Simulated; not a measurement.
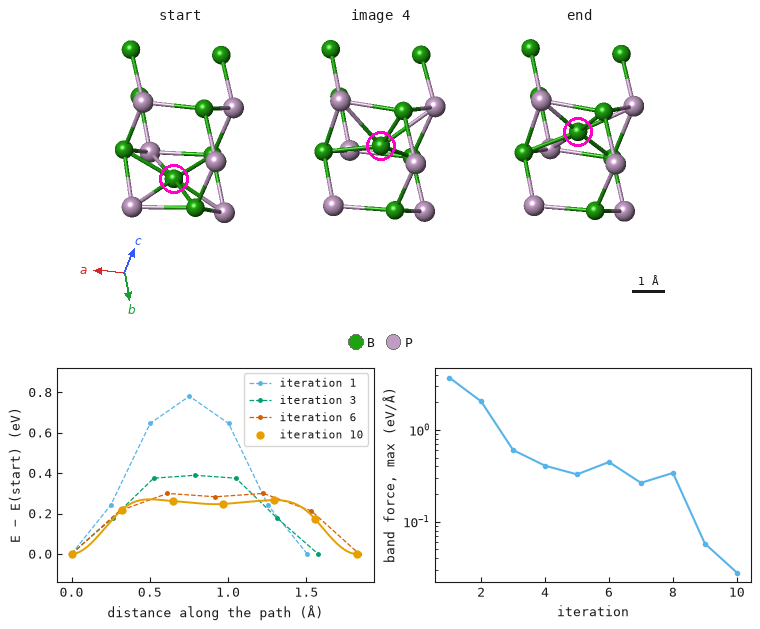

A nudged-elastic-band calculation for a defect cell of composition B₁₇P₁₆ (cell charge +1) (33 atoms in the cell). Images are numbered from 0 (start) to 6 (end). The plot follows the band through its iterations. Style: ball-and-stick. Shown: the atoms within 3.7 Å of the middle of the path, from a free direction. The moving atom is ringed, with any periodic copies. Bonds to atoms that aren't drawn are left out.

All numbers below come from DFT PBE, scalar-relativistic, plane waves, PAW. Set-up: plane-wave cutoff 420 eV; k-point mesh 2 × 2 × 2; Gaussian smearing 0.02 eV; 5 movable images; climbing image.

### Judge this run.

The run is converged, with reservations. The band converged in 10 iterations. The largest component of the band force went from 3.7 to 0.028 eV/Å. The climbing image converged on the top of the path. Its curvatures weren't checked. The first iteration put the highest image at 0.781 eV. The barrier is about 0.266 eV in both directions, with image 4 at the top; the ends have the same energy. The profile has 2 maxima (images 2, 4) with a dip at image 3 (+0.247 eV), so the process runs in steps.

Limits of the set-up: the periodic images lie only 7.9 Å apart, so the values are limited by the cell's size; the cell is charged, on a uniform background, and energies carry no finite-size correction.

A run of the PBE path search behind this (33 atoms in its input) took 6.5 min of wall time on 4 threads of Arm Neoverse V1, with a peak memory of 1.7 GiB. Launch command: `dft run input.yaml --threads 4 --pin off --max-ram 8192MiB --backend cpu --events-out ev --progress --plain --runs-dir out`. The host was shared, so the time is rough. The program was a development build.
